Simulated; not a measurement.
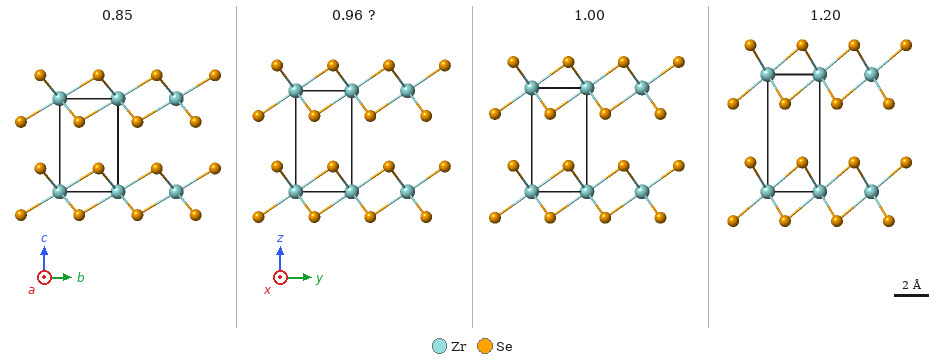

Solid ZrSe$_{2}$ (P-3m1): the ratio of the cell's length along z to its lengths across, counted as 1 for the reference, is changed at fixed volume (a c/a path), with the atoms kept at their fractional coordinates. x, y and z are the Cartesian axes of the input. A ball-and-stick model of the cell of the calculation, repeated 1 × 2 × 1 with one cell outlined, seen along the a axis.

All numbers below come from DFT LDA, scalar-relativistic, plane waves, PAW. (plane-wave cutoff 420 eV; k-point mesh 12 × 12 × 6; occupations gaussian; smearing width 0.03 eV; no spin polarisation). Energies (free energies at the smearing named) are counted from the cell as listed in its source, which wasn't relaxed.

```
axial ratio over its reference value  ΔE (meV/atom)
                                0.85          105.7
                                0.92           37.7
                                0.96              ?
                                1.00            0.0
                                1.10           10.0
                                1.20           72.7
```

> Fill in the missing row.

A straight line between the two neighbours gives 18.9 meV/atom. A cubic through the four nearest rows (0.85, 0.92, 1.00, 1.10) gives, with Lagrange weights, (−0.0853)(105.7) + (0.6111)(37.7) + (0.5133)(0.0) + (−0.0391)(10.0) = 13.6 meV/atom. The calculation gives 13.6 meV/atom, so the cubic is right to the digits shown and the straight line 5.3 meV/atom too high, as the curve bends upwards here.

The whole profile:

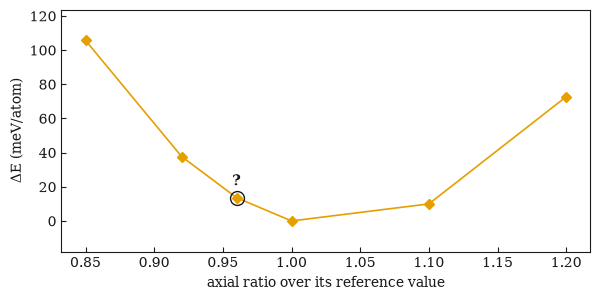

Cost: 6 of the runs behind this (LDA single point; inputs of 3 atoms) took 11 to 15 s of wall time each (median 13 s), on one thread (processor not recorded). Launch command: `dft run input.yaml --threads 1 --pin off --max-ram 1228MiB --backend cpu --events-out ev --progress --plain --runs-dir out`. The program was a development build.
